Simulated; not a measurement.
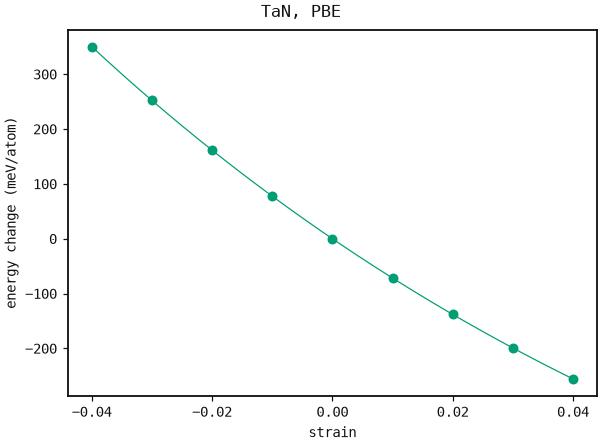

Caption: Energy change against strain for TaN, space group P6_3mc (No. 186).

The energy falls towards positive values, so the start isn't a stationary minimum along this path. The energy change falls from 350 meV/atom at strain −0.04 to −256 meV/atom at 0.04. The slope of stress against strain at the start, which at zero pressure is the clamped-ion constant C33, is 943 GPa. The tensile stress at start is −120 GPa.

How it was computed, with an electronic-structure code: homogeneous strain of a crystal along one Voigt pattern with engineering shear, fractional coordinates fixed, by plane-wave density functional theory with PAW datasets, free energies less that of the undisturbed cell; scalar-relativistic. Level: PBE, no spin polarisation.

- wave cutoff: 420 eV
- k mesh: 18×18×10
- occupations: Gaussian
- smearing width: 0.15 eV
- k shift: (0, 0, 0) (mesh steps)
- start: as given
- strain pattern: (0, 0, 1, 0, 0, 0) (xx yy zz yz xz xy with engineering shear)

Structure:
```yaml
crystal:
  lattice:
    - [3.05000, 0.00000, 0.00000]
    - [-1.52500, 2.64138, 0.00000]
    - [0.00000, 0.00000, 4.94000]
  atoms:
    - { symbol: Ta, position: [0.33333, 0.66667, 0.00000] }
    - { symbol: Ta, position: [0.66667, 0.33333, 0.50000] }
    - { symbol: N, position: [0.33333, 0.66667, 0.38500] }
    - { symbol: N, position: [0.66667, 0.33333, 0.88500] }
```

Limits of the calculation: reference crystal is not relaxed.

Run times: 9 of the runs behind this (PBE single point; inputs of 4 atoms) took 9.4 to 10 s of wall time each (median 10 s), on one thread (processor not recorded). The program was a development build.
